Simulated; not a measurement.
## Geometry relaxation, with input and output: Al$_{12}$AuN$_{12}$ (part 3 of 5)

Al$_{12}$AuN$_{12}$ (slab, 25 atoms in the cell); DFT PBE+D3(BJ), scalar-relativistic, plane waves, PAW; cutoff 420 eV, 5×6×1 k-mesh, Gaussian smearing of 0.05 eV, collinear spins. The structure derives from an entry of the Crystallography Open Database. The run did not end well. The input holds or restrains some coordinates. It belongs to a series of runs on one base structure; here: Au put near a bridge Al-N site.

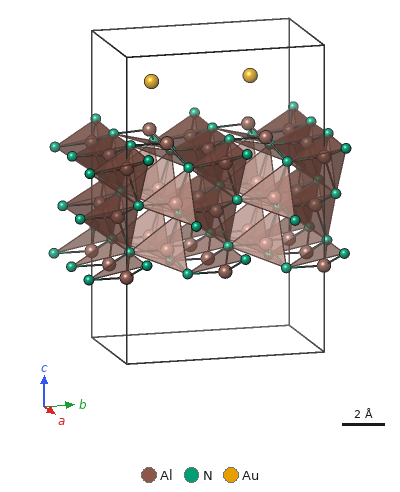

Figure 1. The geometry at step 8 of the log (polyhedral view of the 1 × 2 repeat of the cell, with the vacuum cut short, seen slightly off an axis; polyhedra are completed across the faces of the cell).

What the program printed, continued:
```
SCF iter   1: F=—  HF=-24234.778897 eV  |F-HF|=—  |Δ(HF+E_count)|=         —  Δρ=4.74e-3 (↑4.00e-3 ↓4.74e-3)  dr2=3.10e-1  dr2_m=8.31e-2  M=0.864 μB ∫|m|=0.958 μB  β_m=1.20  ethr=2.69e-3  p=-0.085 e·Å  D=-1.97e-2 V/Å  ΔV_dip=0.50 eV  dr2_dipole=9.19e-5  V_vac-E_F(+/−)=5.41/4.91 eV  ⟨swp⟩=4.1  Hψ=5967  notcnv=0  defer=574
efield: sawtooth ramp at fractional position 0.9834 (handed on by an earlier solve), width 0.0400; the density the first Hamiltonian is built on has a dipole p = -0.085 e·Å; the dipole correction subtracts the counter field D = -1.97e-2 V/Å, which shifts the + side's vacuum level by +0.50 eV against the − side's; the planar-averaged density in the ramp window peaks in size at 1.5e-6 e/Å³
preconditioner: auto → LDOS  [metal: Δε(μ)=0.004 eV  Ē_g=10.909 eV  σ=0.050 eV  W_gap=0.05  n_scr=102 (ndim 8)  ℏωp=13.7 eV  f_vac=0.573  D(μ)=8.81/eV (n_scr^D=38)]
spin=Collinear: LDOS preconditioning applied to the charge; magnetization (m = ρ↑ − ρ↓) channel mixes plain (no charge-response kernel on spin).
SCF iter   2: F=—  HF=-24234.837220 eV  |F-HF|=—  |Δ(HF+E_count)|=   5.83e-2  Δρ=6.99e-3 (↑2.17e-3 ↓6.99e-3)  dr2=9.77e-1  dr2_m=4.74e-2  M=0.936 μB ∫|m|=1.020 μB  β_m=0.39  ethr=2.70e-4  p=-0.086 e·Å  D=-1.99e-2 V/Å  ΔV_dip=0.50 eV  dr2_dipole=2.28e-3  V_vac-E_F(+/−)=5.43/4.92 eV  ⟨swp⟩=2.0  Hψ=3975  notcnv=0  defer=666  recentre
density mixer auto → msr1: a metal under ldos (density of states about μ 0.81 of a free-electron gas's, 102 screened modes)
SCF iter   3: F=—  HF=-24234.764399 eV  |F-HF|=—  |Δ(HF+E_count)|=   7.28e-2  Δρ=3.50e-3 (↑2.54e-3 ↓3.50e-3)  dr2=1.25e-1  dr2_m=4.42e-2  M=0.892 μB ∫|m|=0.978 μB  β_m=0.60  ethr=2.70e-4  p=-0.087 e·Å  D=-2.02e-2 V/Å  ΔV_dip=0.51 eV  dr2_dipole=1.74e-5  V_vac-E_F(+/−)=5.42/4.91 eV  ⟨swp⟩=2.0  Hψ=3077  notcnv=0  defer=666
SCF iter   4: F=—  HF=-24234.777795 eV  |F-HF|=—  |Δ(HF+E_count)|=   1.34e-2  Δρ=3.14e-3 (↑9.99e-4 ↓3.14e-3)  dr2=1.85e-1  dr2_m=1.16e-2  M=0.956 μB ∫|m|=1.030 μB  β_m=0.70  ethr=1.09e-4  p=-0.088 e·Å  D=-2.03e-2 V/Å  ΔV_dip=0.51 eV  dr2_dipole=5.48e-5  V_vac-E_F(+/−)=5.42/4.91 eV  ⟨swp⟩=2.0  Hψ=2801  notcnv=0  defer=666
SCF iter   5: F=—  HF=-24234.775370 eV  |F-HF|=—  |Δ(HF+E_count)|=   2.42e-3  Δρ=1.10e-3 (↑5.42e-4 ↓1.10e-3)  dr2=3.73e-2  dr2_m=1.92e-3  M=0.992 μB ∫|m|=1.066 μB  β_m=0.76  ethr=1.09e-4  p=-0.091 e·Å  D=-2.11e-2 V/Å  ΔV_dip=0.53 eV  dr2_dipole=6.05e-3  V_vac-E_F(+/−)=5.41/4.88 eV  ⟨swp⟩=2.0  Hψ=2105  notcnv=0  defer=666
SCF iter   6: F=—  HF=-24234.776619 eV  |F-HF|=—  |Δ(HF+E_count)|=   1.25e-3  Δρ=6.15e-4 (↑4.33e-4 ↓6.15e-4)  dr2=1.54e-2  dr2_m=6.33e-4  M=0.990 μB ∫|m|=1.064 μB  β_m=0.88  ethr=3.24e-5  p=-0.088 e·Å  D=-2.02e-2 V/Å  ΔV_dip=0.51 eV  dr2_dipole=1.70e-3  V_vac-E_F(+/−)=5.41/4.90 eV  ⟨swp⟩=2.0  Hψ=2617  notcnv=0  defer=666
SCF iter   7: F=—  HF=-24234.778924 eV  |F-HF|=—  |Δ(HF+E_count)|=   2.30e-3  Δρ=4.52e-4 (↑3.23e-4 ↓4.52e-4)  dr2=5.86e-3  dr2_m=5.48e-4  M=0.977 μB ∫|m|=1.053 μB  β_m=0.71  ethr=1.34e-5  p=-0.092 e·Å  D=-2.13e-2 V/Å  ΔV_dip=0.54 eV  dr2_dipole=1.39e-5  V_vac-E_F(+/−)=5.46/4.92 eV  ⟨swp⟩=2.0  Hψ=3030  notcnv=0  defer=666
SCF iter   8: F=—  HF=-24234.778485 eV  |F-HF|=—  |Δ(HF+E_count)|=   4.39e-4  Δρ=3.82e-4 (↑1.57e-4 ↓3.82e-4)  dr2=1.99e-3  dr2_m=4.16e-4  M=0.980 μB ∫|m|=1.055 μB  β_m=0.86  ethr=5.09e-6  p=-0.088 e·Å  D=-2.04e-2 V/Å  ΔV_dip=0.52 eV  dr2_dipole=3.65e-4  V_vac-E_F(+/−)=5.43/4.92 eV  ⟨swp⟩=2.0  Hψ=3154  notcnv=0  defer=665
SCF iter   9: F=—  HF=-24234.778833 eV  |F-HF|=—  |Δ(HF+E_count)|=   3.48e-4  Δρ=2.84e-4 (↑5.90e-5 ↓2.84e-4)  dr2=9.35e-4  dr2_m=1.70e-4  M=0.981 μB ∫|m|=1.058 μB  β_m=0.93  ethr=1.73e-6  p=-0.091 e·Å  D=-2.11e-2 V/Å  ΔV_dip=0.53 eV  dr2_dipole=2.22e-8  V_vac-E_F(+/−)=5.44/4.91 eV  ⟨swp⟩=2.0  Hψ=4010  notcnv=0  defer=663
SCF iter  10: F=—  HF=-24234.778909 eV  |F-HF|=—  |Δ(HF+E_count)|=   7.58e-5  Δρ=1.79e-4 (↑3.96e-5 ↓1.79e-4)  dr2=4.53e-4  dr2_m=5.82e-5  M=0.979 μB ∫|m|=1.058 μB  β_m=0.88  ethr=8.13e-7  p=-0.091 e·Å  D=-2.10e-2 V/Å  ΔV_dip=0.53 eV  dr2_dipole=2.86e-7  V_vac-E_F(+/−)=5.44/4.91 eV  ⟨swp⟩=2.4  Hψ=3633  notcnv=0  defer=663
SCF iter  11: F=—  HF=-24234.778890 eV  |F-HF|=—  |Δ(HF+E_count)|=   1.87e-5  Δρ=8.01e-5 (↑2.32e-5 ↓8.01e-5)  dr2=9.04e-5  dr2_m=1.34e-5  M=0.978 μB ∫|m|=1.057 μB  β_m=0.92  ethr=3.94e-7  p=-0.092 e·Å  D=-2.12e-2 V/Å  ΔV_dip=0.54 eV  dr2_dipole=3.38e-7  V_vac-E_F(+/−)=5.44/4.91 eV  ⟨swp⟩=2.5  Hψ=3234  notcnv=0  defer=663
SCF iter  12: F=—  HF=-24234.778892 eV  |F-HF|=—  |Δ(HF+E_count)|=   1.42e-6  Δρ=3.35e-5 (↑1.26e-5 ↓3.35e-5)  dr2=1.77e-5  dr2_m=2.29e-6  M=0.978 μB ∫|m|=1.057 μB  β_m=0.84  ethr=7.86e-8  p=-0.091 e·Å  D=-2.11e-2 V/Å  ΔV_dip=0.53 eV  dr2_dipole=3.06e-7  V_vac-E_F(+/−)=5.44/4.91 eV  ⟨swp⟩=2.3  Hψ=3260  notcnv=0  defer=663
SCF iter  13: F=—  HF=-24234.778891 eV  |F-HF|=—  |Δ(HF+E_count)|=   4.57e-7  Δρ=1.40e-5 (↑5.50e-6 ↓1.40e-5)  dr2=5.08e-6  dr2_m=5.07e-7  M=0.978 μB ∫|m|=1.057 μB  β_m=0.82  ethr=1.54e-8  p=-0.091 e·Å  D=-2.11e-2 V/Å  ΔV_dip=0.53 eV  dr2_dipole=1.05e-6  V_vac-E_F(+/−)=5.44/4.91 eV  ⟨swp⟩=2.2  Hψ=3401  notcnv=0  defer=663
SCF iter  14: F=-24234.778892 eV  HF=-24234.778892 eV  |F-HF|=1.79e-7  |Δ(HF+E_count)|=   7.82e-7  Δρ=2.48e-6 (↑1.89e-6 ↓2.48e-6)  dr2=1.49e-7  dr2_m=1.39e-8  M=0.978 μB ∫|m|=1.057 μB  ethr=2.86e-9  p=-0.091 e·Å  D=-2.11e-2 V/Å  ΔV_dip=0.53 eV  dr2_dipole=8.87e-12  V_vac-E_F(+/−)=5.44/4.91 eV  ⟨swp⟩=23.7  Hψ=26635  notcnv=0
SCF 8 converged in 14 iterations: F = -24234.778892 eV  dr2 = 1.49e-7
relax step   8: F+E_penalty+E_count = -24234.77889239 eV  Δ(F+E_penalty+E_count) = -1.518e-2 eV  max|allowed force component| = 9.354e-2 eV/Å  Δτ_max = 0.1960 Å  (14 SCF iters, dr2 threshold 3.29e-6 eV, accepted)
```

Cost: the PBE+D3(BJ) relaxation behind this (25 atoms in its input) was stopped at its time limit after 12 min of wall time on 4 threads of Intel Xeon Platinum 8488C (Sapphire Rapids), with a peak memory of 2.8 GiB. Launch command: `dft run input.yaml --threads 4 --pin off --max-ram 10240MiB --backend cpu --events-out ev --progress --plain --runs-dir out`. The host was shared, and the program was a development build.
